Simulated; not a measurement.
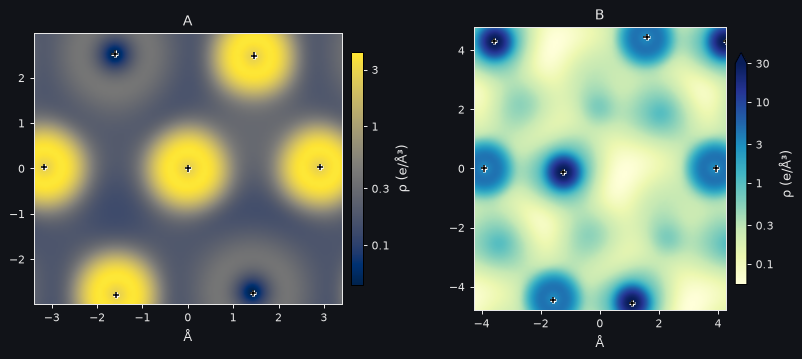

The valence electron density of 2 systems, each on a plane through atoms (crosses mark nuclei in the plane).

Theory: DFT PBE, scalar-relativistic, plane waves, PAW.

System 1: Zr3Si, the (100) plane of the conventional cell. Space group P1; a structure from a database of computed crystals, not necessarily the ambient phase; changed on purpose from its base cell (all atoms moved at random, sigma 0.05 A a component); not relaxed (largest force 0.8 eV/Å).

System 2: TaAs2, the (11̄0) plane of the conventional cell. Space group C2/m; a structure from a database of computed crystals, not necessarily the ambient phase.

Q: Which map belongs to which system?

A: Panel A is system 1, Zr3Si: the plane holds Zr and Si. Zr–Zr (2.85 Å): ρ is about 0.28 e/Å³ halfway. Panel B is system 2, TaAs2: the plane holds Ta and As. Ta–As (2.68 Å): ρ at the midpoint is about 0.42 e/Å³.

Time and hardware: of two timed runs behind this (inputs of 6 to 8 atoms), the shorter needed 38 s of wall time and the longer 7 min, on 1 to 2 threads of Intel Xeon 6975P-C (Granite Rapids) or Intel Xeon Platinum 8488C (Sapphire Rapids). The hosts were shared, and the program was a development build.
